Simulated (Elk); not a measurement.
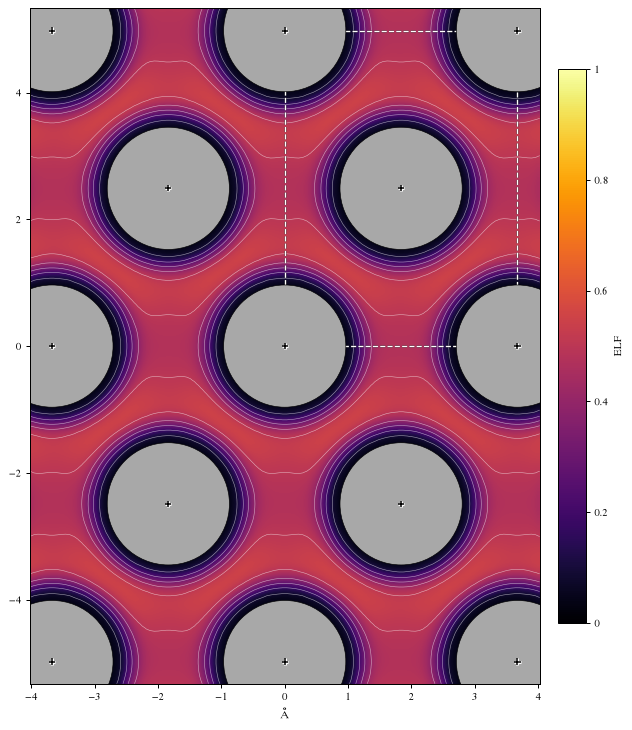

The ELF on a plane through atoms (crosses mark nuclei in the plane; grey discs cover the cores).

The calculation used Kohn-Sham DFT of a periodic cell, PBE, APW+lo converged in Elk 11.2.3 (patched build).

Candidates:
A. Ti, a = 4.06 Å, b = 4.06 Å, c = 4.06 Å, α = 90.00°, β = 90.00°, γ = 90.00°. Space group Fm-3m.
B. TaRu, a = 3.05 Å, b = 3.05 Å, c = 3.39 Å, α = 90.00°, β = 90.00°, γ = 90.00°. Space group P4/mmm.
C. Mg, a = 3.67 Å, b = 3.67 Å, c = 3.36 Å, α = 90.00°, β = 90.00°, γ = 90.00°. Space group I4/mmm; a structure from a database of computed crystals, not necessarily the ambient phase.

Question: Which candidate gave the map?

Answer: Candidate C: Mg on the (101) plane of the conventional cell, which holds Mg. Mg–Mg (3.09 Å): the ELF reaches about 0.55 near the midpoint.

Time and hardware: 3 timed runs behind this (PBE single point) took 9 to 32 s of wall time each, on 4 threads of various AMD EPYC, Arm Neoverse and Intel Xeon processors. Launch command: `OMP_NUM_THREADS=4 elk`. The hosts were shared with other jobs, which can slow a run.
